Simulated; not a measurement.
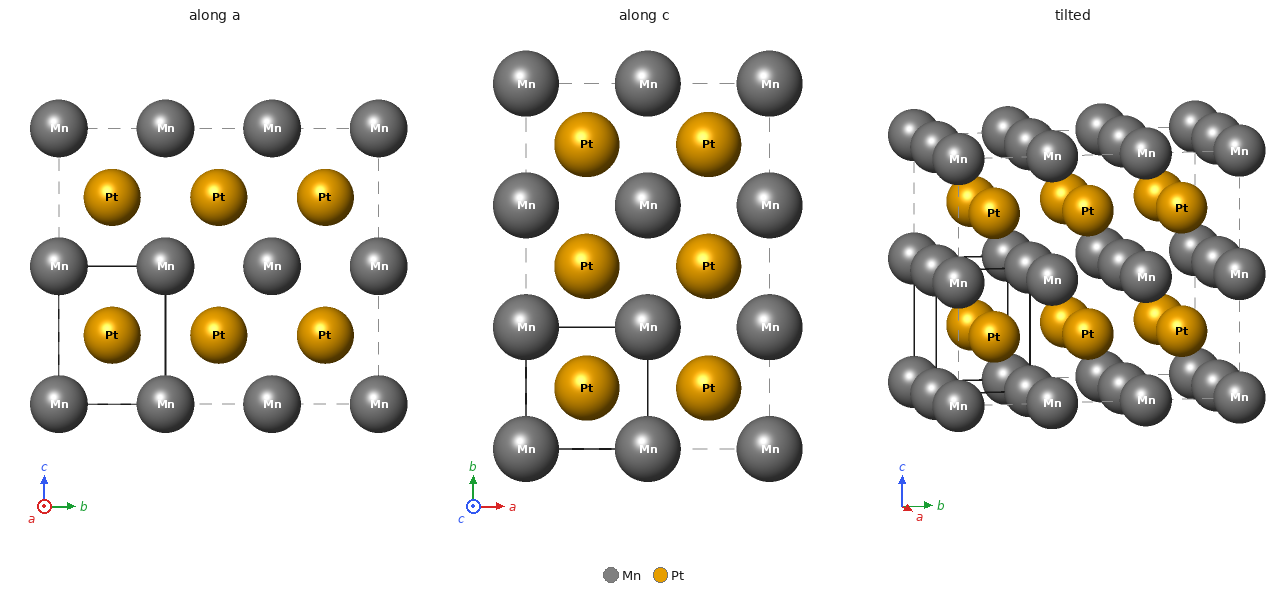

Drawn in the spheres-only manner and seen along the a axis, along the c axis and slightly off an axis. The solid frame is a single conventional unit cell within a 2×3×2 block. Cell: a = 2.830 Å, b = 2.830 Å, c = 3.660 Å, α = 90.00°, β = 90.00°, γ = 90.00°.

It has the composition MnPt. The atoms follow space group P4/mmm (No. 123); the Bravais lattice is primitive tetragonal. The prototype is CuAu (L1₀) type. The cell comprises 1 formula unit: 1 Mn, 1 Pt. About every Mn there are eight Pt and four Mn in a cuboctahedral arrangement (about 2.7 Å to Pt, 2.8 Å to Mn). Each Pt atom is coordinated by eight Mn and four Pt in a cuboctahedral arrangement (about 2.7 Å to Mn, 2.8 Å to Pt).

Provenance: a structure as deposited in the Crystallography Open Database. Earlier steps of the study may have refined or changed the cell and positions. It was set up as input for a calculation with the program.

Timing: the PBE single point behind this (2 atoms in its input) lasted 0.07 s of wall time on one thread of Arm Neoverse V1, with a peak memory of 0.074 GiB. The host was shared, and the program was a development build.
